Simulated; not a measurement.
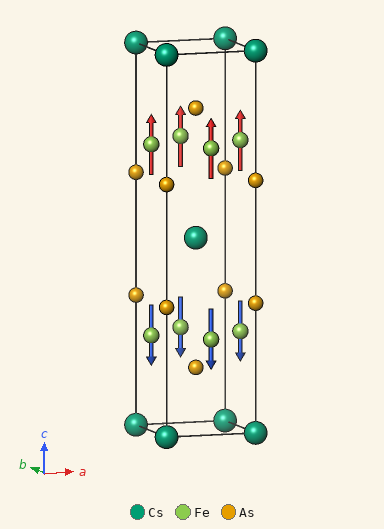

Drawn in the spheres-only manner and seen slightly off an axis. Lines trace the edges of the cell (the run's own, in a reduced setting). Arrows are the site magnetic moments above 0.25 μB (those induced on non-metal atoms are left out); longer means larger, and red and blue are up and down (without spin-orbit coupling the axis itself is arbitrary).

This is the state reached for CsFe2As2. The calculation: DFT PBE, scalar-relativistic, plane waves, PAW, with an energy cutoff of 420 eV, k-points about 0.14 Å⁻¹ apart, Gaussian smearing of 0.05 eV, collinear spins.

**Classify the order and state the moments.**

Antiferromagnetic (within this cell). Site moments: 2 Fe +0.9 μB and 2 Fe −0.9 μB. The net spin moment of the whole cell is 0.0 μB.

The structure comes from a structure listed in the Materials Project. Earlier steps of the study, as a rule a relaxation of our own, may have changed the cell and positions, so they can lie some per cent off the listed ones. An electronic-structure calculation with the program was run on it.

Run time: the PBE single point behind this (10 atoms in its input) took 61 s on 4 threads of Intel Xeon Platinum 8488C (Sapphire Rapids), with a peak memory of 2.6 GiB. Command: `dft run input.yaml --threads 4 --pin off --max-ram 7168MiB --backend cpu --events-out ev --progress --plain --runs-dir out`. The host was shared with other jobs. The program was a development build.
